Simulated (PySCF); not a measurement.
# Density-of-states run, with input and output: TaRu (part 1 of 2)

TaRu (Cmmm, 2 atoms in the cell), computed with Kohn-Sham DFT of a periodic cell in Gaussian orbitals, PBEsol, DZVP-MOLOPT-SR/GTH-PBE, no spin polarisation (PySCF 2.14.0).

The structure derives from a Materials Project entry.

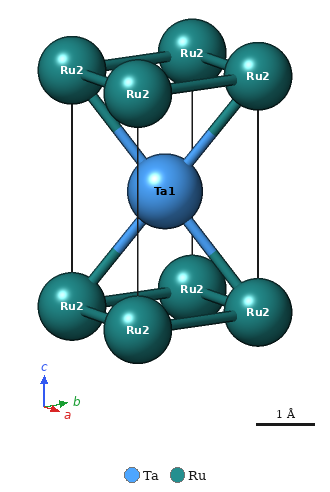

Figure 1. The input geometry (ball-and-stick view of the cell of the calculation, seen slightly off an axis; atoms are numbered from 1 in the order of the input). An atom can appear more than once, as a periodic image. Near neighbours in the periodic cell (some may lie outside the picture): Ta has 4 Ru at 2.66 Å and 4 Ta at 2.87 Å; Ru has 4 Ru at 2.87 Å and 4 Ta at 2.66 Å.

Input
```python
import json
import numpy as np
from pyscf.pbc import gto, scf, dft, df

cell = gto.Cell()
cell.basis = {'Ru': 'DZVP-MOLOPT-SR-GTH-q16', 'Ta': 'DZVP-MOLOPT-SR-GTH-q13'}
cell.pseudo = {'Ru': 'GTH-PBE-q16', 'Ta': 'GTH-PBE-q13'}
cell.fromfile('POSCAR', format='poscar')
cell.ke_cutoff = 88  # hartree
cell.exp_to_discard = 0.02
cell.precision = 1e-08
cell.space_group_symmetry = True
cell.symmorphic = False
cell.max_memory = 5880  # MB
cell.verbose = 4
cell.build()

res = {}
kpts = cell.make_kpts([10, 10, 7], space_group_symmetry=True, time_reversal_symmetry=True)
cell.space_group_symmetry = False  # the mesh holds the operations; no search on the supercells of the integral code
mf = dft.KRKS(cell, kpts, xc='pbesol')
mf = mf.multigrid_numint()
mf = mf.smearing(sigma=0.00183747, method='fermi')  # hartree
mf.conv_tol = 1e-07
mf.max_cycle = 60

mf.kernel()
res.update(converged=bool(mf.converged), e_tot=mf.e_tot, nelec=cell.nelectron, nao=cell.nao, mesh=list(map(int, cell.mesh)), a=cell.lattice_vectors().tolist(), coords=cell.atom_coords().tolist(),
           mo_energy=[np.real(x).tolist() for x in mf.mo_energy], mo_occ=[np.real(x).tolist() for x in mf.mo_occ])
res.update(e_free=mf.e_free, e_zero=mf.e_zero)
res.update(kpts=kpts.kpts_scaled_ibz.tolist(), weights=kpts.weights_ibz.tolist())
res['parts'] = {k: float(np.real(v)) for k, v in mf.scf_summary.items() if np.isscalar(v)}
json.dump(res, open('results.json', 'w'))
if not mf.converged:
    raise SystemExit('SCF not converged')

print('levels (eV)')
for i, kp in enumerate(res['kpts'][:40]):
    print('k %7.4f %7.4f %7.4f  ' % tuple(kp), ' '.join('%.3f' % (x * 27.211386) for x in res['mo_energy'][i][:20]))

mf = mf.to_khf()  # unfold to the whole mesh
kpts = mf.kpts
# Mulliken populations
dm, s = np.asarray(mf.make_rdm1()), np.asarray(mf.get_ovlp())
sites = cell.aoslice_by_atom()[:, 2:]
tot = np.einsum('kij,kji->i', dm, s).real / len(kpts)
res['mulliken'] = [cell.atom_charge(i) - tot[a0:a1].sum() for i, (a0, a1) in enumerate(sites)]
print('Mulliken charges', np.round(res['mulliken'], 5))

# density of states, Gaussians of 0.15 eV
e = np.asarray(mf.mo_energy).real.reshape(1, -1) * 27.211386
ef = mf.get_fermi()
ef = np.max(ef) * 27.211386
x = np.arange(-15, 10.01, 0.1) + round(ef, 1)
dos = np.exp(-((x[:, None, None] - e) / 0.15) ** 2 / 2).sum(-1).T / (0.15 * np.sqrt(2 * np.pi) * len(kpts)) * 2
res.update(dos_e=x.tolist(), dos=dos.tolist())
for a, b in zip(x[::5], dos.T[::5]):
    print('%8.2f' % a, ' '.join('%9.4f' % y for y in b))

# density on a uniform mesh
grids = dft.gen_grid.UniformGrids(cell)
grids.mesh = [17, 17, 23]
grids.build()
ni = dft.numint.KNumInt()
rho = [ni.get_rho(cell, x, grids, kpts) for x in [dm]]
np.save('rho.npy', np.reshape(rho, (-1, *grids.mesh)))
res['done'] = True
json.dump(res, open('results.json', 'w'))
```

File POSCAR
```
TaRu
1.0
    1.6541220000     -2.3416130000      0.0000000000
    1.6541220000      2.3416130000      0.0000000000
    0.0000000000      0.0000000000      4.1624230000
Ta Ru
1 1
Direct
    0.5000000000      0.5000000000      0.5000000000
    0.0000000000      0.0000000000      0.0000000000
```

Run as:
```bash
OMP_NUM_THREADS=4 python -u run.py > log
```

Log
```
UserWarning: Electron number 29 and spin 0 are not consistent in cell

  warnings.warn('Electron number %d and spin %d are not consistent '
Discarded 0 diffused primitive functions, 0 contracted functions
time reversal: False
k-points in IBZ                         weights
  0:  0.000000,  0.000000,  0.000000    1/700
  1:  0.000000,  0.000000,  0.571429    2/700
  2:  0.000000,  0.000000,  0.714286    2/700
  3:  0.000000,  0.000000,  0.857143    2/700
  4:  0.500000, -0.000000,  0.000000    2/700
  5:  0.500000, -0.000000,  0.571429    4/700
  6:  0.500000, -0.000000,  0.714286    4/700
  7:  0.500000, -0.000000,  0.857143    4/700
  8:  0.500000,  0.500000,  0.000000    1/700
  9:  0.500000,  0.500000,  0.571429    2/700
 10:  0.500000,  0.500000,  0.714286    2/700
 11:  0.500000,  0.500000,  0.857143    2/700
 12:  0.600000, -0.000000,  0.000000    4/700
 13:  0.600000, -0.000000,  0.571429    8/700
 14:  0.600000, -0.000000,  0.714286    8/700
 15:  0.600000, -0.000000,  0.857143    8/700
 16:  0.600000,  0.400000,  0.000000    2/700
 17:  0.600000,  0.400000,  0.571429    4/700
 18:  0.600000,  0.400000,  0.714286    4/700
 19:  0.600000,  0.400000,  0.857143    4/700
 20:  0.600000,  0.500000,  0.000000    4/700
 21:  0.600000,  0.500000,  0.571429    8/700
 22:  0.600000,  0.500000,  0.714286    8/700
 23:  0.600000,  0.500000,  0.857143    8/700
 24:  0.600000,  0.600000,  0.000000    2/700
 25:  0.600000,  0.600000,  0.571429    4/700
 26:  0.600000,  0.600000,  0.714286    4/700
 27:  0.600000,  0.600000,  0.857143    4/700
 28:  0.700000, -0.000000,  0.000000    4/700
 29:  0.700000, -0.000000,  0.571429    8/700
 30:  0.700000, -0.000000,  0.714286    8/700
 31:  0.700000, -0.000000,  0.857143    8/700
 32:  0.700000,  0.300000,  0.000000    2/700
 33:  0.700000,  0.300000,  0.571429    4/700
 34:  0.700000,  0.300000,  0.714286    4/700
 35:  0.700000,  0.300000,  0.857143    4/700
 36:  0.700000,  0.400000,  0.000000    4/700
 37:  0.700000,  0.400000,  0.571429    8/700
 38:  0.700000,  0.400000,  0.714286    8/700
 39:  0.700000,  0.400000,  0.857143    8/700
 40:  0.700000,  0.500000,  0.000000    4/700
 41:  0.700000,  0.500000,  0.571429    8/700
 42:  0.700000,  0.500000,  0.714286    8/700
 43:  0.700000,  0.500000,  0.857143    8/700
 44:  0.700000,  0.600000,  0.000000    4/700
 45:  0.700000,  0.600000,  0.571429    8/700
 46:  0.700000,  0.600000,  0.714286    8/700
 47:  0.700000,  0.600000,  0.857143    8/700
 48:  0.700000,  0.700000,  0.000000    2/700
 49:  0.700000,  0.700000,  0.571429    4/700
 50:  0.700000,  0.700000,  0.714286    4/700
 51:  0.700000,  0.700000,  0.857143    4/700
 52:  0.800000, -0.000000,  0.000000    4/700
 53:  0.800000, -0.000000,  0.571429    8/700
 54:  0.800000, -0.000000,  0.714286    8/700
 55:  0.800000, -0.000000,  0.857143    8/700
 56:  0.800000,  0.200000,  0.000000    2/700
 57:  0.800000,  0.200000,  0.571429    4/700
 58:  0.800000,  0.200000,  0.714286    4/700
 59:  0.800000,  0.200000,  0.857143    4/700
 60:  0.800000,  0.300000,  0.000000    4/700
 61:  0.800000,  0.300000,  0.571429    8/700
 62:  0.800000,  0.300000,  0.714286    8/700
 63:  0.800000,  0.300000,  0.857143    8/700
 64:  0.800000,  0.400000,  0.000000    4/700
 65:  0.800000,  0.400000,  0.571429    8/700
 66:  0.800000,  0.400000,  0.714286    8/700
 67:  0.800000,  0.400000,  0.857143    8/700
 68:  0.800000,  0.500000,  0.000000    4/700
 69:  0.800000,  0.500000,  0.571429    8/700
 70:  0.800000,  0.500000,  0.714286    8/700
 71:  0.800000,  0.500000,  0.857143    8/700
 72:  0.800000,  0.600000,  0.000000    4/700
 73:  0.800000,  0.600000,  0.571429    8/700
 74:  0.800000,  0.600000,  0.714286    8/700
 75:  0.800000,  0.600000,  0.857143    8/700
 76:  0.800000,  0.700000,  0.000000    4/700
 77:  0.800000,  0.700000,  0.571429    8/700
 78:  0.800000,  0.700000,  0.714286    8/700
 79:  0.800000,  0.700000,  0.857143    8/700
 80:  0.800000,  0.800000,  0.000000    2/700
 81:  0.800000,  0.800000,  0.571429    4/700
 82:  0.800000,  0.800000,  0.714286    4/700
 83:  0.800000,  0.800000,  0.857143    4/700
 84:  0.900000, -0.000000,  0.000000    4/700
 85:  0.900000, -0.000000,  0.571429    8/700
 86:  0.900000, -0.000000,  0.714286    8/700
 87:  0.900000, -0.000000,  0.857143    8/700
 88:  0.900000,  0.100000,  0.000000    2/700
 89:  0.900000,  0.100000,  0.571429    4/700
 90:  0.900000,  0.100000,  0.714286    4/700
 91:  0.900000,  0.100000,  0.857143    4/700
 92:  0.900000,  0.200000,  0.000000    4/700
 93:  0.900000,  0.200000,  0.571429    8/700
 94:  0.900000,  0.200000,  0.714286    8/700
 95:  0.900000,  0.200000,  0.857143    8/700
 96:  0.900000,  0.300000,  0.000000    4/700
 97:  0.900000,  0.300000,  0.571429    8/700
 98:  0.900000,  0.300000,  0.714286    8/700
 99:  0.900000,  0.300000,  0.857143    8/700
100:  0.900000,  0.400000,  0.000000    4/700
101:  0.900000,  0.400000,  0.571429    8/700
102:  0.900000,  0.400000,  0.714286    8/700
103:  0.900000,  0.400000,  0.857143    8/700
104:  0.900000,  0.500000,  0.000000    4/700
105:  0.900000,  0.500000,  0.571429    8/700
106:  0.900000,  0.500000,  0.714286    8/700
107:  0.900000,  0.500000,  0.857143    8/700
108:  0.900000,  0.600000,  0.000000    4/700
109:  0.900000,  0.600000,  0.571429    8/700
110:  0.900000,  0.600000,  0.714286    8/700
111:  0.900000,  0.600000,  0.857143    8/700
112:  0.900000,  0.700000,  0.000000    4/700
113:  0.900000,  0.700000,  0.571429    8/700
114:  0.900000,  0.700000,  0.714286    8/700
115:  0.900000,  0.700000,  0.857143    8/700
116:  0.900000,  0.800000,  0.000000    4/700
117:  0.900000,  0.800000,  0.571429    8/700
118:  0.900000,  0.800000,  0.714286    8/700
119:  0.900000,  0.800000,  0.857143    8/700
120:  0.900000,  0.900000,  0.000000    2/700
121:  0.900000,  0.900000,  0.571429    4/700
122:  0.900000,  0.900000,  0.714286    4/700
123:  0.900000,  0.900000,  0.857143    4/700

******** <class 'pyscf.pbc.scf.smearing.SmearingKsymAdaptedKRKS'> ********
method = SmearingKsymAdaptedKRKS
initial guess = minao
damping factor = 0
level_shift factor = 0
DIIS = <class 'pyscf.scf.diis.CDIIS'>
diis_start_cycle = 1
diis_space = 8
diis_damp = 0
SCF conv_tol = 1e-07
SCF conv_tol_grad = None
SCF max_cycles = 60
direct_scf = True
direct_scf_tol = 1e-13

******** PBC SCF flags ********
N kpts (BZ) = 700
N kpts (IBZ) = 124
Exchange divergence treatment (exxdiv) = ewald
    madelung (= occupied orbital energy shift) = 0.05337578902880449
    Total energy shift due to Ewald probe charge = -1/2 * Nelec*madelung = -0.773948940918
DF object = <pyscf.pbc.df.fft.FFTDF object>
XC functionals = pbesol
small_rho_cutoff = 0
Uniform grid, mesh = [25 25 35]
Set gradient conv threshold to 0.000316228
nelec by numeric integration = 29.00000000000175
init E= -152.780215770174
    sigma = 0.00183747  Optimized mu = 0.854937688616  entropy = 0.286140137219
nelec by numeric integration = 29.0000000000022
    Total E(T) = -150.7161153056  Free energy = -150.716641079518  E0 = -150.716378192559
cycle= 1 E= -150.7161153056  delta_E= 2.06  |g|=   32  |ddm|= 76.6
    sigma = 0.00183747  Optimized mu = 0.644592324616  entropy = 0.0583980367227
nelec by numeric integration = 29.00000000000788
    Total E(T) = -143.921111700526  Free energy = -143.921219005166  E0 = -143.921165352846
cycle= 2 E= -143.921111700526  delta_E=  6.8  |g|= 67.3  |ddm|=  230
    sigma = 0.00183747  Optimized mu = 0.762117572455  entropy = 0.329221628306
nelec by numeric integration = 28.999999999999176
    Total E(T) = -152.634032097239  Free energy = -152.634637032104  E0 = -152.634334564671
cycle= 3 E= -152.634032097239  delta_E= -8.71  |g|= 8.28  |ddm|=  225
    sigma = 0.00183747  Optimized mu = 0.759916890805  entropy = 0.337293193911
nelec by numeric integration = 28.999999999995413
    Total E(T) = -152.726686047799  Free energy = -152.727305813924  E0 = -152.726995930861
cycle= 4 E= -152.726686047799  delta_E= -0.0927  |g|= 5.36  |ddm|= 21.7
    sigma = 0.00183747  Optimized mu = 0.759533125399  entropy = 0.400411673959
nelec by numeric integration = 28.99999999999615
    Total E(T) = -152.781183065506  Free energy = -152.781918809945  E0 = -152.781550937725
cycle= 5 E= -152.781183065506  delta_E= -0.0545  |g|= 0.684  |ddm|= 11.5
    sigma = 0.00183747  Optimized mu = 0.757571020183  entropy = 0.371889071863
nelec by numeric integration = 28.999999999996472
    Total E(T) = -152.780878614081  Free energy = -152.781561949094  E0 = -152.781220281588
cycle= 6 E= -152.780878614081  delta_E= 0.000304  |g|= 0.85  |ddm|= 5.07
    sigma = 0.00183747  Optimized mu = 0.757254120654  entropy = 0.384417179656
nelec by numeric integration = 28.99999999999628
    Total E(T) = -152.782155735657  Free energy = -152.782862090692  E0 = -152.782508913174
cycle= 7 E= -152.782155735657  delta_E= -0.00128  |g|= 0.302  |ddm|= 1.99
    sigma = 0.00183747  Optimized mu = 0.757325029502  entropy = 0.384443140274
nelec by numeric integration = 28.999999999996422
    Total E(T) = -152.782291940829  Free energy = -152.782998343566  E0 = -152.782645142198
cycle= 8 E= -152.782291940829  delta_E= -0.000136  |g|= 0.146  |ddm|= 0.397
    sigma = 0.00183747  Optimized mu = 0.75717858187  entropy = 0.386065042073
nelec by numeric integration = 28.999999999996398
    Total E(T) = -152.782332358492  Free energy = -152.783041741425  E0 = -152.782687049959
cycle= 9 E= -152.782332358492  delta_E= -4.04e-05  |g|= 0.0049  |ddm|= 0.338
    sigma = 0.00183747  Optimized mu = 0.757170852631  entropy = 0.386119491794
nelec by numeric integration = 28.999999999996398
    Total E(T) = -152.782332319631  Free energy = -152.783041802613  E0 = -152.782687061122
cycle= 10 E= -152.782332319631  delta_E= 3.89e-08  |g|= 0.000349  |ddm|= 0.0188
    sigma = 0.00183747  Optimized mu = 0.757171522086  entropy = 0.386120821019
nelec by numeric integration = 28.99999999999643
    Total E(T) = -152.782332317676  Free energy = -152.783041803101  E0 = -152.782687060389
cycle= 11 E= -152.782332317676  delta_E= 1.95e-09  |g|= 3.27e-05  |ddm|= 0.00243
    sigma = 0.00183747  Optimized mu = 0.757171846738  entropy = 0.386117774749
```

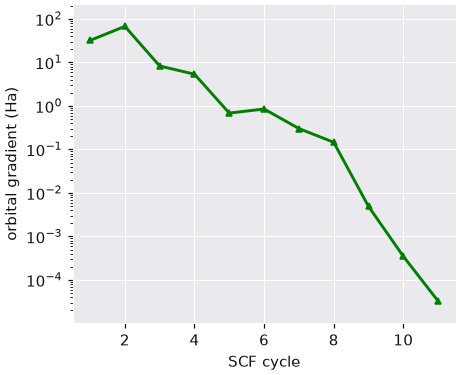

Figure 2. Convergence of the self-consistent field: orbital gradient against the SCF cycle. The residual comes down, with one marked jump up, by a factor of about 2, at step 2.

```
nelec by numeric integration = 28.999999999996415
    Total E(T) = -152.782332323218  Free energy = -152.783041803046  E0 = -152.782687063132
Extra cycle  E= -152.782332323218  delta_E= -5.54e-09  |g|= 0.00017  |ddm|= 0.00039
converged SCF energy = -152.782332323218
levels (eV)
k  0.0000  0.0000  0.0000   -55.034 -47.005 -22.298 -22.084 -21.902 -13.861 -13.429 -13.280 12.328 15.112 16.950 17.934 19.012 20.297 20.319 21.624 23.263 24.229 24.408 26.723
k  0.0000  0.0000  0.5714   -55.033 -47.007 -22.269 -22.080 -21.902 -13.940 -13.446 -13.279 14.174 15.440 17.527 18.795 19.344 19.414 19.783 20.119 20.892 23.225 23.291 23.973
k  0.0000  0.0000  0.7143   -55.033 -47.006 -22.279 -22.081 -21.902 -13.912 -13.440 -13.280 13.291 15.453 17.273 18.734 19.271 19.734 19.867 20.181 21.860 23.599 24.119 24.496
k  0.0000  0.0000  0.8571   -55.034 -47.006 -22.292 -22.084 -21.902 -13.877 -13.432 -13.280 12.585 15.228 17.038 18.148 19.091 20.148 20.261 21.037 22.800 24.014 24.315 25.998
k  0.5000 -0.0000  0.0000   -55.006 -46.950 -22.318 -22.234 -21.985 -14.223 -13.830 -13.391 16.482 16.536 17.515 17.936 18.714 19.077 19.844 20.624 23.523 24.082 24.611 28.678
k  0.5000 -0.0000  0.5714   -55.007 -46.949 -22.336 -22.256 -21.987 -14.185 -13.786 -13.378 15.047 15.386 17.203 17.572 20.301 21.020 21.541 21.693 23.102 24.474 24.647 26.962
k  0.5000 -0.0000  0.7143   -55.006 -46.949 -22.330 -22.248 -21.987 -14.199 -13.802 -13.383 15.381 15.713 17.359 17.806 19.894 20.035 20.999 21.040 23.601 24.257 24.782 27.554
k  0.5000 -0.0000  0.8571   -55.006 -46.949 -22.321 -22.239 -21.985 -14.216 -13.821 -13.388 15.996 16.210 17.641 17.964 18.981 19.308 20.340 20.666 23.758 23.961 24.700 28.379
k  0.5000  0.5000  0.0000   -54.987 -46.906 -22.275 -22.241 -22.223 -14.262 -13.833 -13.711 15.063 15.212 15.485 16.487 21.228 21.737 22.534 23.737 24.707 25.966 27.259 29.006
k  0.5000  0.5000  0.5714   -54.986 -46.907 -22.273 -22.235 -22.208 -14.271 -13.855 -13.760 16.385 16.723 16.744 17.922 18.284 19.679 21.078 21.779 22.528 27.149 27.320 28.432
k  0.5000  0.5000  0.7143   -54.986 -46.907 -22.274 -22.237 -22.213 -14.268 -13.847 -13.743 15.875 15.972 16.065 17.396 19.050 20.845 21.764 22.665 23.446 26.101 27.188 29.048
k  0.5000  0.5000  0.8571   -54.987 -46.906 -22.275 -22.240 -22.220 -14.264 -13.837 -13.721 15.307 15.394 15.633 16.724 20.354 21.745 22.035 24.358 24.633 24.647 27.237 30.022
k  0.6000 -0.0000  0.0000   -55.009 -46.955 -22.291 -22.240 -21.982 -14.145 -13.833 -13.387 15.856 16.732 17.611 17.817 18.762 18.823 19.940 20.765 23.635 23.670 24.673 28.762
```
